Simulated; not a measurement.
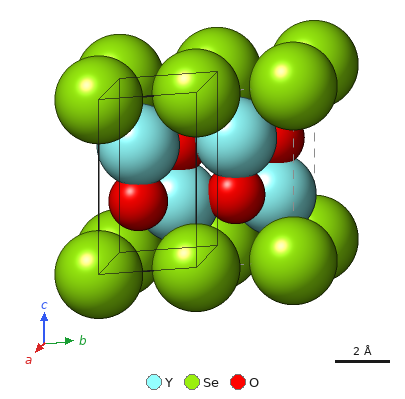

This space-filling model is shown slightly off an axis. The picture spans 1×2×1 cells, one conventional unit cell being drawn with solid lines. Cell: a = 3.803 Å, b = 3.803 Å, c = 6.648 Å, α = 90.00°, β = 90.00°, γ = 120.00°.

Give a description of the structure.

- Chemical formula Y2SeO2.
- The space group is P-3m1 (No. 164); the lattice is primitive hexagonal.
- This arrangement goes by the name La₂O₂S type.
- Counting shared atoms by their share gives 2 Y, 1 Se, 2 O, or 5 atoms.
- Each Y atom is coordinated by four O and three Se (about 2.1 to 2.2 Å to O, 3.0 Å to Se). Se is linked to six Y in a distorted octahedral arrangement at about 3.0 Å. Each O atom is coordinated by four Y in a distorted tetrahedral arrangement at about 2.1 to 2.2 Å.

Its origin is a structure listed in the Materials Project. The cell was then strained or its atoms displaced on purpose. The program was used for an electronic-structure calculation on it.

At this level of theory the cell isn't at rest (compressed, at 11 GPa and force components up to 4.0 eV/Å), so its distances can differ from those at equilibrium, the more so the softer the solid.

Time and hardware: the PBE single point behind this (5 atoms in its input) took 4.9 s of wall time on one thread (processor not recorded). The program was a development build.
